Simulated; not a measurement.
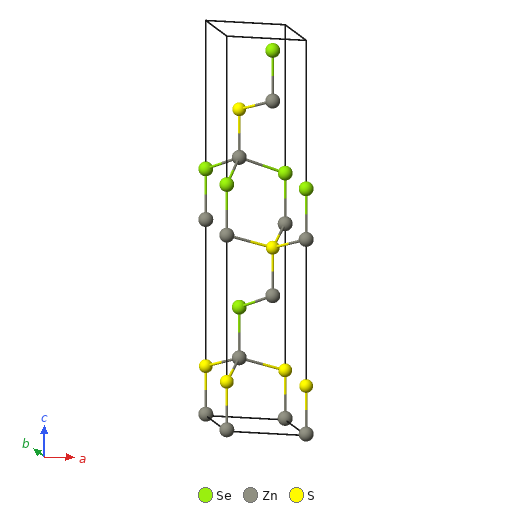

System: Zn₂SeS, space group R3m (No. 160). The picture shows the conventional cell.

Structure:
```xyz
4
Lattice="1.9537 1.1280 6.3837 -1.9537 1.1280 6.3837 0.0000 -2.2560 6.3837" Properties=species:S:1:pos:R:3 pbc="T T T"
Se    0.0000    0.0000   11.9603
Zn    0.0000    0.0000    9.5061
Zn    0.0000    0.0000    0.0717
S     0.0000    0.0000    2.4006
```

Computed with an electronic-structure code: plane-wave DFT, no spin polarisation; energies at scaled volumes of the given cell, shape and fractions fixed, counted from the fit's minimum, third-order Birch-Murnaghan fit. Level: PBE.

| setting | value |
| --- | --- |
| k mesh | 8×8×8 |
| occupations | Fermi–Dirac |
| smearing width | 0.05 eV |
| potentials | built-in PAW |
| wave cutoff | 420 eV |
| density cutoff | 1680 eV |

What does the calculation give for the energy and pressure against volume? The volume takes the values 19.84, 20.26, 20.68, 21.10, 21.52, 21.95, 22.37 Å³/atom.

A third-order Birch–Murnaghan fit gives V0 = 21.82 Å³/atom, B0 = 62.7 GPa and B′ = 4.5. The energy is 42.12 meV/atom at volume 19.84 Å³/atom and 2.54 meV/atom at 22.37 Å³/atom; the lowest computed point is at volume 21.95 Å³/atom (0.14 meV/atom), in a single well. The pressure falls from 7.41 GPa at volume 19.84 Å³/atom to −1.46 GPa at 22.37 Å³/atom, and changes sign near 21.83 Å³/atom.

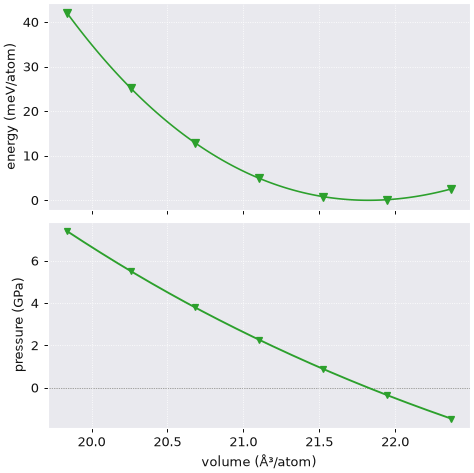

Keep in mind: the atomic fractions, and in a volume scan the shape, are frozen while scaling, which makes layered, chain and framework solids too stiff.

Time and hardware: the PBE equation of state behind this (4 atoms in its input) took 67 s (wall time) on 2 threads of Arm Neoverse V1. The host was shared with other jobs. The program was a development build.
